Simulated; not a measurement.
**A series of single points on Ti2O**

System: Ti2O (P2/m, 9 atoms in the cell).
Method: DFT PBEsol, scalar-relativistic, plane waves, PAW, no spin polarisation.

The 5 runs differ only in the geometry, by a strain of the cell at fixed fractional positions. Against run 3, the strain is εzz = η. The structure derives from a Materials Project entry.

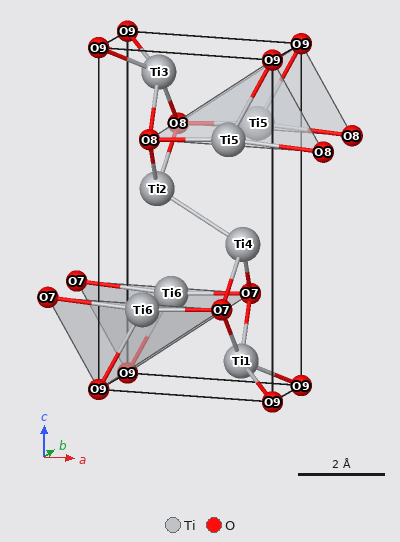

Figure 1. The structure of run 3 (polyhedral view of the cell of the calculation, seen slightly off an axis; polyhedra are completed across the faces of the cell; atoms are numbered from 1 in the order of the input). An atom can appear more than once, as a periodic image.

## Input of run 3
```yaml
crystal:
  lattice:
    - [4.2277530812, 0.0, -0.0014510039]
    - [0.0, 2.6863022289, 0.0]
    - [-0.2612233402, 0.0, 8.1266745357]
  atoms:
    - { symbol: Ti, position: [0.7367667534, 0.5, 0.0857682504] }
    - { symbol: Ti, position: [0.2534286536, 0.5, 0.5725867448] }
    - { symbol: Ti, position: [0.2632332466, 0.5, 0.9142317496] }
    - { symbol: Ti, position: [0.7465713464, 0.5, 0.4274132552] }
    - { symbol: Ti, position: [0.7483234354, 0.0, 0.757920182] }
    - { symbol: Ti, position: [0.2516765646, 0.0, 0.242079818] }
    - { symbol: O, position: [0.7075882446, 0.0, 0.2585277294] }
    - { symbol: O, position: [0.2924117554, 0.0, 0.7414722706] }
    - { symbol: O, position: [0.0, 0.0, 0.0] }
basis:
  ecutwfc: 420
kpoints:
  mp_grid: { grid: [10, 14, 6] }
hamiltonian:
  xc: pbesol
scf:
  occupations: { method: gaussian, width: 0.15 }
output:
  forces: true
  stress: true
  eigenvalues: true
```

Command:
```bash
dft run input.yaml --threads 2 --pin off --max-ram 5120MiB --backend cpu --events-out ev --progress --plain --runs-dir out
```

Lattice vectors (Å) and fractional positions of run 3:
```
   4.227753    0.000000   -0.001451
   0.000000    2.686302    0.000000
  -0.261223    0.000000    8.126675
Ti  0.736767  0.500000  0.085768
Ti  0.253429  0.500000  0.572587
Ti  0.263233  0.500000  0.914232
Ti  0.746571  0.500000  0.427413
Ti  0.748323  0.000000  0.757920
Ti  0.251677  0.000000  0.242080
O   0.707588  0.000000  0.258528
O   0.292412  0.000000  0.741472
O   0.000000  0.000000  0.000000
```

Run 4 differs from it as follows:
```diff
-    - [4.2277530812, 0.0, -0.0014510039]
+    - [4.2277530812, 0.0, -0.0015090441]
-    - [-0.2612233402, 0.0, 8.1266745357]
+    - [-0.2612233402, 0.0, 8.4517415171]
```

## Results, with one run withheld

| run | strain parameter η (%) | free energy per atom, from the lowest run given (meV) | pressure (GPa) |
| --- | --- | --- | --- |
| 1 | −8.0000 | 357.26 | 81.35 |
| 2 | −4.0000 | 180.26 | 61.37 |
| 3 | 0.0000 | 71.40 | 45.24 |
| 4 | 4.0000 | ? | ? |
| 5 | 8.0000 | 0.00 | 21.83 |

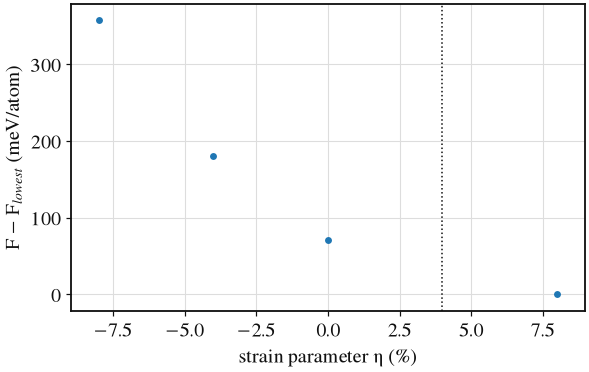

Figure 2. Free energy per atom of the runs given; the dotted line marks run 4.

What should run 4 give?

A quadratic polynomial in the coordinate, fitted to the 4 runs given, misses them by at most 4.22 meV per atom. With x = η + 1.0000, it reads F = 92.144 − 25.63 x + 1.7167 x² (meV per atom). At run 4 it gives 6.91 meV per atom, and the run itself gives 15.68. The fit has its minimum at η = 6.4649 %. The fit misses that run by 8.77 meV per atom.

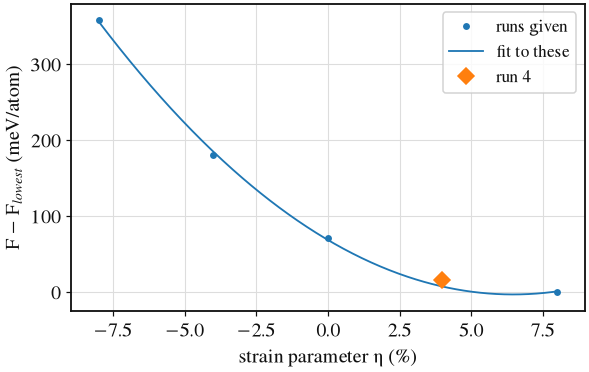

Figure 3. The fit and the withheld run.

## Output, shortened to warnings, some set-up lines, iterations and results (run 4)
```
Basis set: ecut = 420 eV, 1901 PW (Γ), exchange–correlation on 60×36×120 points (8 copies of the dense FFT grid, shifted against one another)
Symmetry: 4 space group operations
k-points: 256 of 840
Initial density: superposition of atomic densities (neutral atoms: chi_scale 0, normalization atom), corrected by the library's trained network
[...]
SCF iter   1: F=—  HF=-16533.299770 eV  |F-HF|=—  |Δ(HF+E_count)|=         —  Δρ=1.62e-2  dr2=3.27e-1  ethr=1.77e-3  ⟨swp⟩=5.6  Hψ=53948  notcnv=0
SCF iter   2: F=—  HF=-16533.245336 eV  |F-HF|=—  |Δ(HF+E_count)|=   5.44e-2  Δρ=7.49e-3  dr2=9.28e-2  ethr=3.63e-4  ⟨swp⟩=2.2  Hψ=18516  notcnv=0  defer=617
SCF iter   3: F=—  HF=-16533.231146 eV  |F-HF|=—  |Δ(HF+E_count)|=   1.42e-2  Δρ=1.40e-3  dr2=4.09e-3  ethr=1.03e-4  ⟨swp⟩=2.0  Hψ=15412  notcnv=0  defer=617
SCF iter   4: F=—  HF=-16533.230839 eV  |F-HF|=—  |Δ(HF+E_count)|=   3.08e-4  Δρ=5.41e-4  dr2=4.71e-4  ethr=4.54e-6  ⟨swp⟩=2.0  Hψ=17512  notcnv=0  defer=617
SCF iter   5: F=—  HF=-16533.230759 eV  |F-HF|=—  |Δ(HF+E_count)|=   7.94e-5  Δρ=1.61e-4  dr2=5.86e-5  ethr=5.23e-7  ⟨swp⟩=2.0  Hψ=18278  notcnv=0  defer=617
SCF iter   6: F=—  HF=-16533.230834 eV  |F-HF|=—  |Δ(HF+E_count)|=   7.49e-5  Δρ=4.39e-5  dr2=2.90e-6  ethr=6.51e-8  ⟨swp⟩=2.0  Hψ=18267  notcnv=0  defer=617
SCF iter   7: F=—  HF=-16533.230834 eV  |F-HF|=—  |Δ(HF+E_count)|=   2.14e-7  Δρ=1.11e-5  dr2=3.16e-7  ethr=3.22e-9  ⟨swp⟩=2.0  Hψ=16837  notcnv=0  defer=617
SCF iter   8: F=-16533.230834 eV  HF=-16533.230834 eV  |F-HF|=6.41e-9  |Δ(HF+E_count)|=   3.27e-8  Δρ=3.72e-6  dr2=1.13e-8  ethr=1.11e-10  ⟨swp⟩=11.0  Hψ=52824  notcnv=0
SCF 1 converged in 8 iterations: F = -16533.230834 eV  dr2 = 1.13e-8
SCF converged after 8 iterations
Free energy (F): -16533.230834 eV
Harris-Foulkes:  -16533.230834 eV  (|F-HF|=6.41e-9)
Internal energy: -16533.181978 eV  (E = F + TS)
E sigma→0 (E₀):  -16533.206406 eV
Entropy (-TS):   -0.048856 eV (-5.428 meV/atom)
Fermi energy:    17.537724 eV
--- Per-component energies (eV) ---
  E_band       = -585.790852
  E_kinetic    = 2212.143684
  E_local      = -5114.077986  (includes V_loc(G=0)·N_el)
  E_nonlocal   = 203.433394
  E_hartree    = 2142.988216
  E_xc         = -815.538322
  E_vxc        = -1032.284710  (∫ρ·V_xc dr)
  E_paw        = -6599.823463  (= ΣΔE_a)
  E_vpaw       = -1140.990240  (= ΣTr[D̂ρ^β])
  E_aug_tail   = 0.008417  (compensation charges beyond the density's cutoff)
  E_ewald      = -8563.258087
  E_core_change = 0.942170  (= ΣΔE_core)
  E_smearing   = -0.048856  (= −TS)
  E_closure    = 0.000000  (closes the sum)
  Σ components = -16533.230834   (vs F -16533.230834, Δ=0.00e0)
--- Forces (eV/Å), atoms counted from 1 ---
  atom   1  Ti    -0.83196060     0.00000000    -0.04145619
  atom   2  Ti    -0.20171191    -0.00000000    -0.91609965
  atom   3  Ti     0.83196060    -0.00000000     0.04145619
  atom   4  Ti     0.20171191     0.00000000     0.91609965
  atom   5  Ti     1.88243829    -0.00000000    -0.20322393
  atom   6  Ti    -1.88243829     0.00000000     0.20322393
  atom   7  O      1.25980163     0.00000000    -0.01018163
  atom   8  O     -1.25980163    -0.00000000     0.01018163
  atom   9  O      0.00000000     0.00000000     0.00000000
  max |Σ_I F_I| component: 1.73e-18 eV/Å
--- Stress (GPa, compression-positive) ---
       38.482960      -0.000000      -2.125274
       -0.000000      45.185423       0.000000
       -2.125275       0.000000      13.147129
  P = ⅓ Tr σ = 32.2718 GPa (322.718 kbar)
```

Cost: 5 timed runs behind this (PBEsol single point; inputs of 9 atoms) took 18 to 22 s of wall time each (median 21 s), on 2 threads of Intel Xeon 6975P-C (Granite Rapids). The hosts were shared with other jobs. The program was a development build.
